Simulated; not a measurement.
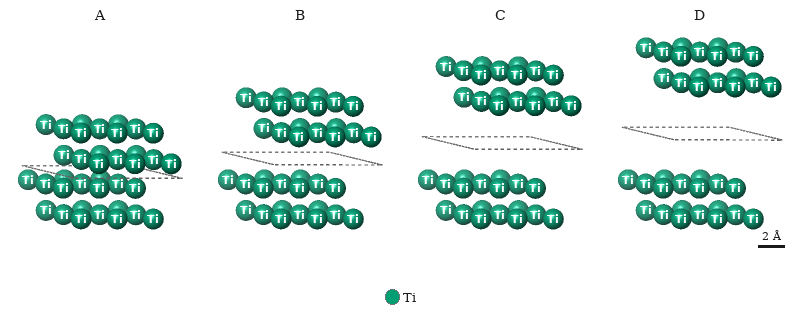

A scan of solid Ti (Fm-3m) along one coordinate. Style: spheres-only. Shown: the layers on both sides of the dashed plane, from the side, nearly along that plane.

Computed with DFT PBEsol, scalar-relativistic, plane waves, PAW. (plane-wave cutoff 420 eV; k-point mesh 23 × 23 × 5; occupations gaussian; smearing width 0.15 eV; no spin polarisation). Energies (free energies at the smearing named) are counted from the relaxed crystal.

Which coordinate changes from frame to frame?

Answer. The crystal is pulled apart rigidly along the normal of the (1 1 1) plane of the conventional cell, at a cut between a plane of Ti below and one of Ti above, 2.34 Å apart. In the frames the opening is −0.15 Å (A), 2.00 Å (B), 4.50 Å (C), 6.00 Å (D). One cut stands in each cell, which starts 14.0 Å high; nothing is relaxed, and the dashed outline marks the cut. Their energies are 0.083 J/m², 3.241 J/m², 4.201 J/m², 4.226 J/m².

Run times: 12 of the runs behind this (PBEsol single point; inputs of 6 atoms) needed 26 to 55 s of wall time each (median 33 s), on 2 threads of Arm Neoverse V2. The hosts were shared, and the program was a development build.
